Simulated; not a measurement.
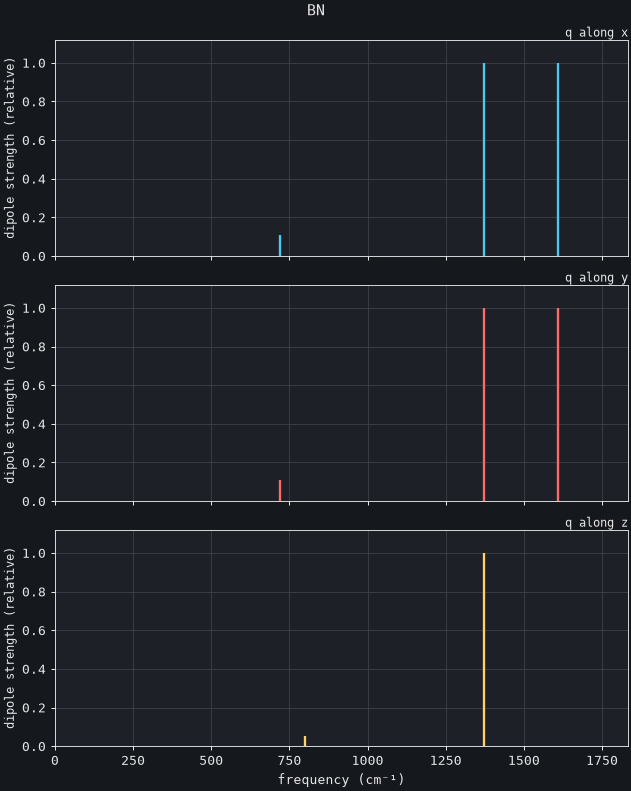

Plotted: polar optical modes, transverse and longitudinal, for each direction of approach to the zone centre for BN, space group P6_3/mmc (No. 194). Each panel is scaled to its strongest line.

Structure:
```xyz
4
Lattice="2.4985 0.0000 0.0000 -1.2492 2.1637 0.0000 0.0000 0.0000 6.2492" Properties=species:S:1:pos:R:3 pbc="T T T"
B     0.0000    1.4425    1.5623
B     1.2492    0.7212    4.6869
N     0.0000    1.4425    4.6869
N     1.2492    0.7212    1.5623
```

Computed with an electronic-structure code: optical phonons of an insulator on the approach to the zone centre along x, y and z with the field of polar modes, imaginary frequencies are negative; plane waves with PAW datasets. Level: PBEsol, no spin polarisation.

wave cutoff 420 eV; k mesh 12×12×4; occupations fixed; pressure 3 GPa.

Question: Where do the polar lines stronger than 2 % of the strongest lie for each direction?

Answer: Along x the polar lines lie at 718.7, 1373.9, 1609.8 cm⁻¹; along y the polar lines lie at 718.7, 1373.9, 1609.8 cm⁻¹; along z the polar lines lie at 801.1, 1373.9 cm⁻¹.

Time and hardware: the PBEsol phonon run behind this needed 75 s (wall time) on one thread of Arm Neoverse N1. Launch command: `dft run input.yaml --threads 1 --pin off --max-ram 1228MiB --backend cpu --events-out ev --progress --plain --runs-dir out`. The host was shared with other jobs. The program was a development build.
